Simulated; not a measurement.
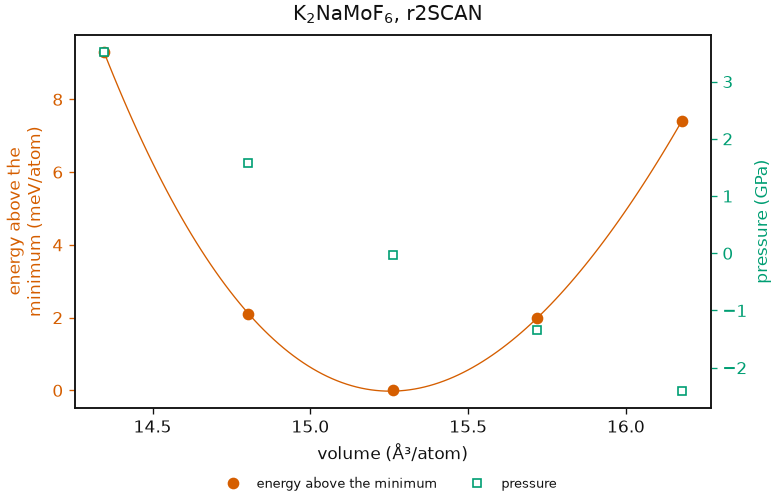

Caption: Energy above the minimum and pressure against volume for K₂NaMoF₆, space group Fm-3m (No. 225).

A third-order Birch–Murnaghan fit gives V0 = 15.25 Å³/atom, B0 = 48.4 GPa and B′ = 5.6. The energy above the minimum is 9.3 meV/atom at volume 14.346 Å³/atom and 7.4 meV/atom at 16.177 Å³/atom; the lowest computed point is at volume 15.261 Å³/atom (0.0 meV/atom). The pressure falls from 3.52 GPa at volume 14.346 Å³/atom to −2.41 GPa at 16.177 Å³/atom, and changes sign near 15.25 Å³/atom.

Calculation: third-order Birch-Murnaghan fit to density functional energies at scaled volumes of the given relaxed cell, shape and atoms relaxed at each volume (as far as symmetry leaves them free); energies count from the fitted minimum; plane waves with PAW datasets, Γ-centred k mesh. Level: r2SCAN, collinear spin. The state reached is ferromagnetic.

wave cutoff 500 eV; k mesh 6×6×6; occupations Gaussian; smearing width 0.02 eV.

Cell as given: a = 5.998 Å, b = 5.998 Å, c = 5.998 Å, α = 60.00°, β = 60.00°, γ = 60.00°; 10 atoms.

Note: state may not be the lowest.

Wall times with 10 atoms in the input, where recorded: r2SCAN relaxation (4 runs), 2.2 to 2.5 min each; r2SCAN cell relaxation, 3.2 min. They ran on 2 threads (processor not recorded). Each time covers all that its run computed. The program was a development build.
